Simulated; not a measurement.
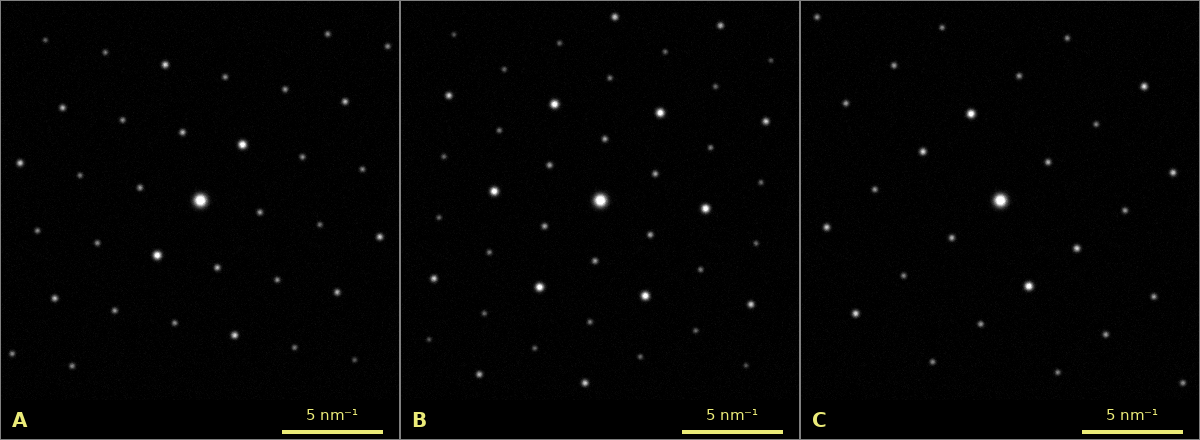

The patterns are kinematic simulations for 200 kV electrons (no multiple scattering; isotropic B = 0.5 Å²).

All three come from LuCuS₂, space group P3m1 (No. 156), a = 3.773 Å, c = 5.950 Å (hexagonal axes). Structure: the end point of a relaxation at fixed volume with DFT PBEsol, scalar-relativistic, plane waves, PAW.

> Assign the zone axes [001], [101], [201] to A, B and C.

A is [101]: centred rectangular net of 0 1 0 at d = 3.27 Å and 1 0 -1 at d = 2.86 Å, at 64.0°. B is [001]: hexagonal net of 1 -1 0 at d = 3.27 Å and 1 0 0 at d = 3.27 Å, at 60.0°. C is [201]: centred rectangular net of 0 1 0 at d = 3.27 Å and 1 0 -2 at d = 2.20 Å, at 70.3°.

The PBEsol fixed-volume relaxation behind this (4 atoms in its input) took 44 s on 4 threads (processor not recorded). The program was a development build.
